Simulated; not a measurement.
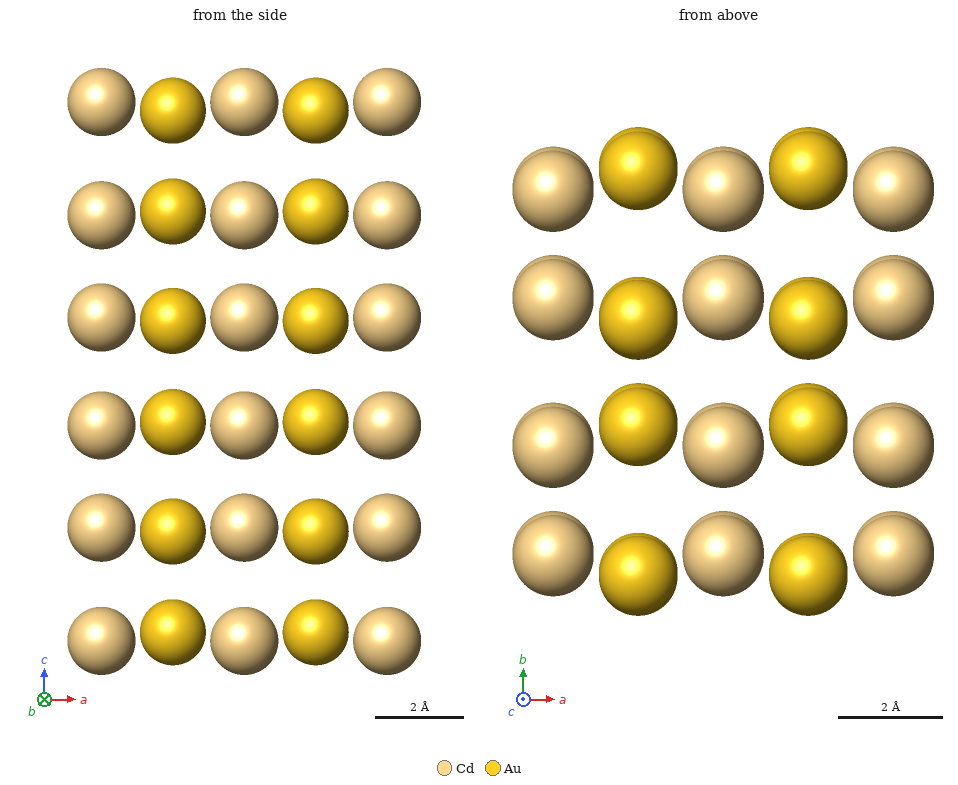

A spheres-only picture of a periodic slab, seen from the side and from above. The surface normal points up in side views; the vacuum is left out. 2×2 cells are drawn in the plane, with atoms at the edges repeated.

The cell holds 6 Cd, 6 Au. The slab was cut from bulk CdAu (Pmma).

Q: Name the terminations.

A: The top face ends in Au and Cd, the bottom face in Au and Cd. The two faces are alike.

Q: How far does the slab extend along the normal?

A: About 12 Å from the lowest to the highest atom.

Q: What layers make up the slab, from top to bottom?

A: Six planes: CdAu / CdAu / CdAu / CdAu / CdAu / CdAu.

Q: On which plane does the slab lie?

A: (1 0 0).

Computational set-up: DFT PBE, scalar-relativistic, plane waves, PAW, a kinetic-energy cutoff of 420 eV, an 11×7×1 grid in reciprocal space, Gaussian smearing of 0.1 eV, no spin polarisation.

Q: What work functions does the calculation give?

A: 4.52 eV on both faces.

The structure was taken from a structure based on an entry of the Crystallography Open Database, from which, or from its relaxed cell, a slab was cut. The atoms were relaxed in a fixed cell with the program, DFT PBE, scalar-relativistic, plane waves, PAW.

Time and hardware: the PBE relaxation behind this (12 atoms in its input) took 5.2 min of wall time on 4 threads of Arm Neoverse V1, with a peak memory of 2.1 GiB. Command: `dft run input.yaml --threads 4 --pin off --max-ram 10240MiB --backend cpu --events-out ev --progress --plain --runs-dir out`. The host was shared with other jobs. The program was a development build.
